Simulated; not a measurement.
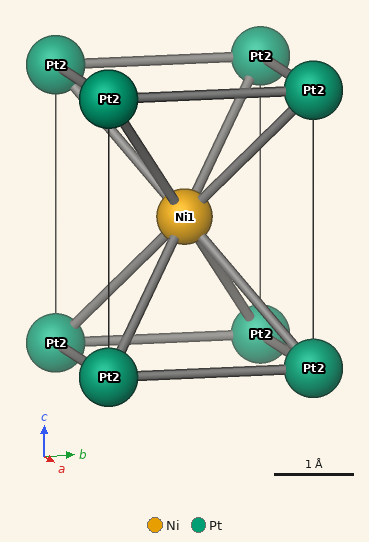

The structure as given in the input (ball-and-stick view of the cell of the calculation, seen slightly off an axis; atoms are numbered from 1 in the order of the input).

## Two runs on NiPt

System: NiPt (P4/mmm, 2 atoms in the cell).
Method of run 1: DFT PBEsol, scalar-relativistic, plane waves, PAW, spin-polarised.

The structure derives from a Materials Project entry. Text and figures count atoms from 1; the logs count them from 0 in places.

Input file, run 1:
```yaml
crystal:
  lattice:
    - [2.680123285, 0.0, 0.0]
    - [0.0, 2.680123285, 0.0]
    - [0.0, 0.0, 3.5752389485]
  atoms:
    - { symbol: Ni, position: [0.5, 0.5, 0.5], spin: 0.77 }
    - { symbol: Pt, position: [0.0, 0.0, 0.0], spin: 0.36 }
basis:
  ecutwfc: 420
kpoints:
  mp_grid: { grid: [16, 16, 12] }
hamiltonian:
  xc: pbesol
scf:
  occupations: { method: gaussian, width: 0.1 }
output:
  forces: true
  stress: true
  eigenvalues: true
  populations: true
magnetization:
  spin_polarized: true
```

Launched with:
```bash
dft run input.yaml --threads 1 --pin off --max-ram 1331MiB --backend cpu --events-out ev --progress --plain --runs-dir out
```

Hardware: 1 thread of an Arm (aarch64) CPU, shared host.

Output, shortened to warnings, some set-up lines, iterations and results (run 1):
```
Basis set: ecut = 420 eV, 511 PW (Γ), exchange–correlation on 36×36×48 points (8 copies of the dense FFT grid, shifted against one another)
Symmetry: 16 space group operations
k-points: 315 of 3072
Initial density: superposition of atomic densities (chi_scale 0.1, normalization cell)
[...]
SCF iter   1: F=—  HF=-18188.117906 eV  |F-HF|=—  |Δ(HF+E_count)|=         —  Δρ=5.55e-2 (↑4.65e-2 ↓5.55e-2)  dr2=2.40e0  dr2_m=1.54e-1  M=1.207 μB ∫|m|=1.236 μB  β_m=0.30  …
SCF iter   2: F=—  HF=-18188.252818 eV  |F-HF|=—  |Δ(HF+E_count)|=   1.35e-1  Δρ=3.88e-2 (↑3.43e-2 ↓3.88e-2)  dr2=1.80e0  dr2_m=7.82e-3  M=1.036 μB ∫|m|=1.073 μB  β_m=0.49  …
SCF iter   3: F=—  HF=-18189.360542 eV  |F-HF|=—  |Δ(HF+E_count)|=    1.11e0  Δρ=7.96e-2 (↑2.68e-2 ↓7.96e-2)  dr2=2.31e0  dr2_m=2.20e-1  M=1.286 μB ∫|m|=1.354 μB  β_m=0.39  …
SCF iter   4: F=—  HF=-18188.861576 eV  |F-HF|=—  |Δ(HF+E_count)|=   4.99e-1  Δρ=1.40e-2 (↑9.04e-3 ↓1.40e-2)  dr2=8.95e-2  dr2_m=3.79e-3  M=1.041 μB ∫|m|=1.106 μB  β_m=0.50  …
SCF iter   5: F=—  HF=-18188.937328 eV  |F-HF|=—  |Δ(HF+E_count)|=   7.58e-2  Δρ=5.21e-3 (↑1.84e-3 ↓5.21e-3)  dr2=5.66e-3  dr2_m=1.99e-3  M=1.051 μB ∫|m|=1.124 μB  β_m=0.54  …
SCF iter   6: F=—  HF=-18188.966587 eV  |F-HF|=—  |Δ(HF+E_count)|=   2.93e-2  Δρ=8.92e-3 (↑1.85e-3 ↓8.92e-3)  dr2=1.18e-2  dr2_m=6.38e-3  M=1.017 μB ∫|m|=1.095 μB  β_m=0.54  …
SCF iter   7: F=—  HF=-18188.968434 eV  |F-HF|=—  |Δ(HF+E_count)|=   1.85e-3  Δρ=4.35e-3 (↑8.22e-4 ↓4.35e-3)  dr2=3.58e-3  dr2_m=1.31e-3  M=1.018 μB ∫|m|=1.096 μB  β_m=0.77  …
SCF iter   8: F=—  HF=-18188.972227 eV  |F-HF|=—  |Δ(HF+E_count)|=   3.79e-3  Δρ=1.94e-3 (↑1.02e-3 ↓1.94e-3)  dr2=7.63e-4  dr2_m=4.32e-4  M=1.002 μB ∫|m|=1.080 μB  β_m=0.82  …
SCF iter   9: F=—  HF=-18188.972404 eV  |F-HF|=—  |Δ(HF+E_count)|=   1.77e-4  Δρ=4.31e-4 (↑4.24e-4 ↓4.31e-4)  dr2=3.13e-5  dr2_m=3.78e-5  M=1.001 μB ∫|m|=1.079 μB  β_m=0.91  …
SCF iter  10: F=—  HF=-18188.972405 eV  |F-HF|=—  |Δ(HF+E_count)|=   1.15e-6  Δρ=1.17e-4 (↑1.17e-4 ↓7.13e-5)  dr2=5.81e-6  dr2_m=8.27e-7  M=1.002 μB ∫|m|=1.079 μB  β_m=0.93  …
SCF iter  11: F=—  HF=-18188.972404 eV  |F-HF|=—  |Δ(HF+E_count)|=   3.66e-7  Δρ=8.25e-5 (↑4.80e-5 ↓8.25e-5)  dr2=2.59e-7  dr2_m=9.78e-7  M=1.001 μB ∫|m|=1.079 μB  β_m=0.89  …
SCF iter  12: F=—  HF=-18188.972404 eV  |F-HF|=—  |Δ(HF+E_count)|=   3.83e-8  Δρ=9.42e-6 (↑9.42e-6 ↓6.76e-6)  dr2=6.37e-8  dr2_m=5.31e-9  M=1.001 μB ∫|m|=1.078 μB  β_m=0.79  …
SCF iter  13: F=-18188.972404 eV  HF=-18188.972404 eV  |F-HF|=1.56e-8  |Δ(HF+E_count)|=   1.18e-8  Δρ=5.82e-6 (↑1.66e-6 ↓5.82e-6)  dr2=1.65e-8  dr2_m=1.37e-9  M=1.001 μB …
SCF 1 converged in 13 iterations: F = -18188.972404 eV  dr2 = 1.65e-8
SCF converged after 13 iterations
Magnetization: 1.0010 μB (18.5005 up, 17.4995 down)
Absolute magnetization: 1.0789 μB (∫|ρ↑−ρ↓|, with the PAW one-centre terms)
Spin contamination: 0.0090 ħ² per cell (⟨S²⟩ above its minimum at these occupations)
Per-site moments (μB) at R_I (Å): [(0.7001769244462681, 1.0746487016093254), (0.3309319272591064, 1.0746487016093254)]
Free energy (F): -18188.972404 eV
Harris-Foulkes:  -18188.972404 eV  (|F-HF|=1.56e-8)
Internal energy: -18188.956977 eV  (E = F + TS)
E sigma→0 (E₀):  -18188.964690 eV
Entropy (-TS):   -0.015428 eV (-7.714 meV/atom)
Fermi energy:    21.320672 eV
--- Per-component energies (eV) ---
  E_band       = -392.548205
  E_kinetic    = 921.147872
  E_local      = -4953.643137  (includes V_loc(G=0)·N_el)
  E_nonlocal   = 841.181310
  E_hartree    = 2014.083621
  E_xc         = -345.255206
  E_vxc        = -412.313616  (∫ρ·V_xc dr)
  E_paw        = -10912.651817  (= ΣΔE_a)
  E_vpaw       = -817.091434  (= ΣTr[D̂ρ^β])
  E_aug_tail   = 0.000694  (compensation charges beyond the density's cutoff)
  E_ewald      = -5754.304584
  E_core_change = 0.484270  (= ΣΔE_core)
  E_smearing   = -0.015428  (= −TS)
  E_closure    = 0.000000  (closes the sum)
  Σ components = -18188.972404   (vs F -18188.972404, Δ=0.00e0)
--- Forces (eV/Å), atoms counted from 1 ---
  atom   1  Ni     0.00000000     0.00000000     0.00000000
  atom   2  Pt    -0.00000000     0.00000000     0.00000000
  max |Σ_I F_I| component: 4.73e-29 eV/Å
--- Stress (GPa, compression-positive) ---
        0.013342       0.000000       0.000000
        0.000000       0.013342       0.000000
        0.000000       0.000000       0.013181
  P = ⅓ Tr σ = 0.0133 GPa (0.133 kbar)
--- Löwdin populations: 2 sites ---
  site symbol       q [e]    m [muB]
     0     Ni     17.6391     0.6748
     1     Pt     17.9863     0.3580
  spilling = 0.010407 (of n_electrons = 36.000000)
```

Run 2 used a changed input.

The two runs side by side:

| quantity | run 1 | run 2 |
| --- | --- | --- |
| outcome | converged | converged |
| free energy per atom (eV) | −9094.4862 | −9094.4746 |
| energy per atom, smearing taken to zero (eV) | −9094.4823 | −9094.4705 |
| gap on the mesh (eV) | 0.00 | 0.00 |
| net moment of the cell (μB) | 1.00 | 0.85 |
| absolute moment of the cell (μB) | 1.08 | 0.91 |
| pressure (GPa) | 0.01 | 7.60 |
| volume per atom (Å³) | 12.84 | 12.46 |
| largest force (eV/Å) | 0.000 | 0.000 |
| SCF iterations | 13 | 16 |
| irreducible k-points | 315 | 315 |
| plane waves at Γ | 511 | 511 |
| wall time (shared host) | 42 s | 46 s |

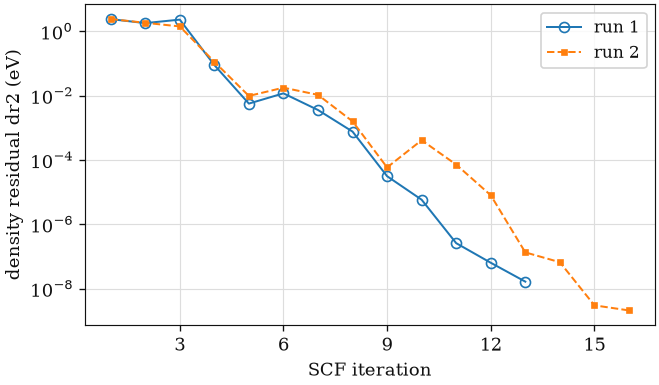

Convergence of the two runs: density residual dr2 against the SCF iteration. Run 1 takes 13 iterations in all, and run 2 takes 16.

Which change of the input explains these differences?

The change (lines with − go, lines with + come):
```diff
-    - [0.0, 0.0, 3.5752389485]
+    - [0.0, 0.0, 3.4679817801]
```

With the same functional and potentials, run 2 lies 11.6 meV per atom higher. The net moment of the cell goes from 1.00 to 0.85 μB. The pressure goes from 0.01 to 7.60 GPa. The volume per atom goes from 12.84 to 12.46 Å³. The SCF takes 16 iterations against 13.

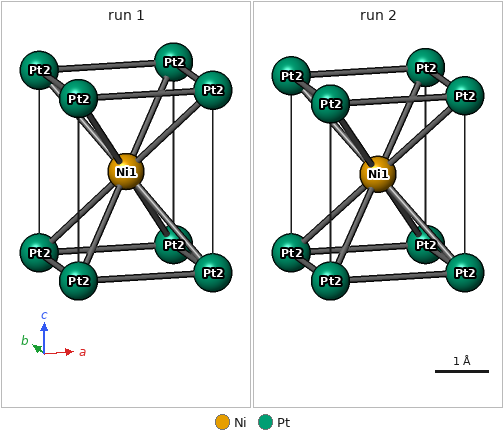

The two input geometries at one scale (ball-and-stick view of the cell of the calculation, seen slightly off an axis). The atoms keep their places relative to the cell (all moves are under 0.005 Å). Cell: a = b stay at 2.680 Å, c 3.575 → 3.468 Å (−3.0 %). Volume −3.0 %. Among the contacts that change: Ni1–Pt2 2.605 → 2.569 Å.

Output, shortened to warnings, some set-up lines, iterations and results (run 2):
```
Basis set: ecut = 420 eV, 511 PW (Γ), exchange–correlation on 36×36×48 points (8 copies of the dense FFT grid, shifted against one another)
Symmetry: 16 space group operations
k-points: 315 of 3072
Initial density: superposition of atomic densities (chi_scale 0.1, normalization cell)
[...]
SCF iter   1: F=—  HF=-18188.036263 eV  |F-HF|=—  |Δ(HF+E_count)|=         —  Δρ=5.48e-2 (↑4.56e-2 ↓5.48e-2)  dr2=2.41e0  dr2_m=9.86e-2  M=1.145 μB ∫|m|=1.169 μB  β_m=0.30  …
SCF iter   2: F=—  HF=-18188.158553 eV  |F-HF|=—  |Δ(HF+E_count)|=   1.22e-1  Δρ=4.29e-2 (↑3.41e-2 ↓4.29e-2)  dr2=1.84e0  dr2_m=2.08e-2  M=0.907 μB ∫|m|=0.937 μB  β_m=0.48  …
SCF iter   3: F=—  HF=-18189.130662 eV  |F-HF|=—  |Δ(HF+E_count)|=   9.72e-1  Δρ=6.82e-2 (↑2.17e-2 ↓6.82e-2)  dr2=1.42e0  dr2_m=2.17e-1  M=1.256 μB ∫|m|=1.310 μB  β_m=0.41  …
SCF iter   4: F=—  HF=-18188.793590 eV  |F-HF|=—  |Δ(HF+E_count)|=   3.37e-1  Δρ=1.68e-2 (↑9.37e-3 ↓1.68e-2)  dr2=1.13e-1  dr2_m=6.23e-3  M=0.970 μB ∫|m|=1.023 μB  β_m=0.51  …
SCF iter   5: F=—  HF=-18188.897183 eV  |F-HF|=—  |Δ(HF+E_count)|=   1.04e-1  Δρ=7.74e-3 (↑2.90e-3 ↓7.74e-3)  dr2=9.80e-3  dr2_m=5.22e-3  M=0.981 μB ∫|m|=1.042 μB  β_m=0.55  …
[... 7 lines ...]
SCF iter  13: F=—  HF=-18188.949211 eV  |F-HF|=—  |Δ(HF+E_count)|=   8.11e-7  Δρ=2.04e-5 (↑1.20e-5 ↓2.04e-5)  dr2=1.34e-7  dr2_m=3.50e-8  M=0.851 μB ∫|m|=0.913 μB  β_m=0.80  …
SCF iter  14: F=—  HF=-18188.949211 eV  |F-HF|=—  |Δ(HF+E_count)|=   4.89e-9  Δρ=2.71e-5 (↑1.32e-5 ↓2.71e-5)  dr2=6.62e-8  dr2_m=8.80e-8  M=0.851 μB ∫|m|=0.913 μB  β_m=0.80  …
SCF iter  15: F=—  HF=-18188.949211 eV  |F-HF|=—  |Δ(HF+E_count)|=   3.90e-9  Δρ=9.56e-6 (↑7.32e-6 ↓9.56e-6)  dr2=3.02e-9  dr2_m=1.59e-8  M=0.851 μB ∫|m|=0.913 μB  β_m=0.81  …
SCF iter  16: F=-18188.949211 eV  HF=-18188.949211 eV  |F-HF|=1.97e-9  |Δ(HF+E_count)|=  8.84e-10  Δρ=2.50e-6 (↑7.13e-7 ↓2.50e-6)  dr2=2.10e-9  dr2_m=2.18e-10  M=0.851 μB …
SCF 1 converged in 16 iterations: F = -18188.949211 eV  dr2 = 2.10e-9
SCF converged after 16 iterations
Magnetization: 0.8511 μB (18.4255 up, 17.5745 down)
Absolute magnetization: 0.9131 μB (∫|ρ↑−ρ↓|, with the PAW one-centre terms)
Spin contamination: 0.0064 ħ² per cell (⟨S²⟩ above its minimum at these occupations)
Per-site moments (μB) at R_I (Å): [(0.5820577207530352, 1.0595915705616283), (0.291992961600988, 1.0595915705616283)]
Free energy (F): -18188.949211 eV
Harris-Foulkes:  -18188.949211 eV  (|F-HF|=1.97e-9)
Internal energy: -18188.932701 eV  (E = F + TS)
E sigma→0 (E₀):  -18188.940956 eV
Entropy (-TS):   -0.016510 eV (-8.255 meV/atom)
Fermi energy:    22.155895 eV
--- Per-component energies (eV) ---
  E_band       = -365.293081
  E_kinetic    = 923.062663
  E_local      = -4864.988336  (includes V_loc(G=0)·N_el)
  E_nonlocal   = 841.065839
  E_hartree    = 1982.977024
  E_xc         = -346.068517
  E_vxc        = -413.394279  (∫ρ·V_xc dr)
  E_paw        = -10912.607355  (= ΣΔE_a)
  E_vpaw       = -816.991140  (= ΣTr[D̂ρ^β])
  E_aug_tail   = 0.000669  (compensation charges beyond the density's cutoff)
  E_ewald      = -5812.858959
  E_core_change = 0.484270  (= ΣΔE_core)
  E_smearing   = -0.016510  (= −TS)
  E_closure    = -0.000000  (closes the sum)
  Σ components = -18188.949211   (vs F -18188.949211, Δ=0.00e0)
--- Forces (eV/Å), atoms counted from 1 ---
  atom   1  Ni     0.00000000    -0.00000000    -0.00000000
  atom   2  Pt    -0.00000000     0.00000000     0.00000000
  max |Σ_I F_I| component: 4.83e-29 eV/Å
--- Stress (GPa, compression-positive) ---
        6.572437      -0.000000       0.000000
       -0.000000       6.572437      -0.000000
        0.000000      -0.000000       9.666566
  P = ⅓ Tr σ = 7.6038 GPa (76.038 kbar)
--- Löwdin populations: 2 sites ---
  site symbol       q [e]    m [muB]
     0     Ni     17.6523     0.5607
     1     Pt     17.9707     0.3161
  spilling = 0.010474 (of n_electrons = 36.000000)
```

For both runs: Spin–orbit coupling is left out, which matters for Pt. For run 2: The cell is under a pressure of 7.6 GPa at this level, so it is not at its volume of zero pressure.
